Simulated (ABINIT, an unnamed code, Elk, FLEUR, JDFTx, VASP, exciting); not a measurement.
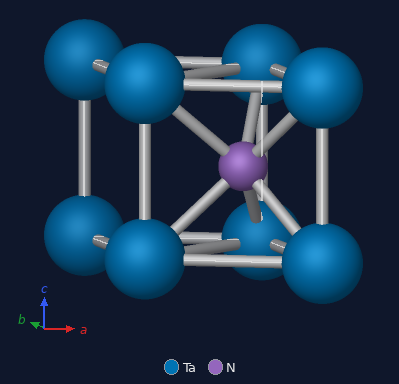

TaN, tungsten carbide (WC) type, space group P-6m2 (No. 187), a = 2.938 Å, b = 2.938 Å, c = 2.883 Å, α = 90.00°, β = 90.00°, γ = 120.00° (10.78 Å³/atom). Ball-and-stick drawing of the structure, looking slightly off an axis. One conventional unit cell is framed, with atoms on its boundary repeated. The cell is a structure as deposited in the Crystallography Open Database.

The cell was scaled uniformly, at fixed shape and fractional positions, in eight programs or potential sets. Alike in all runs: functional PBE; k mesh 10 × 10 × 9 on the run's cell of 2 atoms; occupations fermi-dirac, width 0.05 eV; no spin polarisation; no spin-orbit coupling.

Energies from Elk (all-electron):

| volume (Å³/atom) | E − E(lowest point) (meV/atom) |
| --- | --- |
| 10.129 | 69.38 |
| 10.345 | 35.48 |
| 10.560 | 13.38 |
| 10.776 | 1.92 |
| 10.991 | 0.00 |
| 11.207 | 6.70 |
| 11.422 | 21.15 |

### What equilibrium volume and bulk modulus do these points give?

V0 = 10.93 Å³/atom, B0 = 334 GPa and B0′ = 4.3. V0 lies 1.4 % above the volume of the cell as given.

The same fit in all programs:

| program | V0 (Å³/atom) | B0 (GPa) | B0′ |
| --- | --- | --- | --- |
| Elk (all-electron) | 10.93 | 334 | 4.3 |
| FLEUR (all-electron) | 10.93 | 335 | 4.3 |
| VASP (PBE potentials, release 64 Ta_pv, N) | ? | ? | ? |
| unnamed code (unnamed-code PAW soft_1) | 10.92 | 338 | 4.3 |
| unnamed-code LAPW (all-electron) | 10.93 | 335 | 4.3 |
| exciting (all-electron) | 10.93 | 334 | 4.4 |
| ABINIT (JTH PAW PBE v2.0) | 10.92 | 339 | 4.4 |
| JDFTx (PseudoDojo 0.5 standard) | 10.92 | 336 | 4.3 |

### Estimate the row of VASP (PBE potentials, release 64 Ta_pv, N).

V0 = 10.95 Å³/atom, B0 = 339 GPa and B0′ = 4.4. The other rows span 10.92 to 10.93 Å³/atom and 334 to 339 GPa.

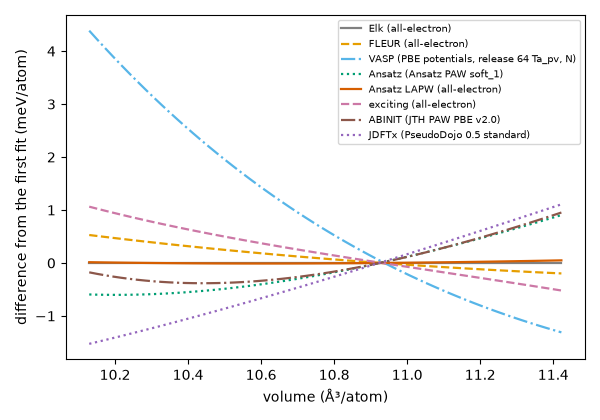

Each fitted curve, counted from its own minimum, less that of Elk (all-electron). With one functional throughout, the spread comes from potentials, basis sets and numerical settings; B0′ is uncertain by a few tenths over so narrow a range.

Caveat: the cell was scaled at fixed shape and fractional positions, which overstates the stiffness of a crystal with free parameters, most of all of layers and chains.

Wall times with 2 atoms in the input: PBE equation of state in the unnamed code (2 runs), 9.4 s to 4.1 min each on one thread. They ran on various Arm Neoverse and Intel Xeon processors. Each time covers all that its run computed. The hosts were shared, and the unnamed code was a development build.
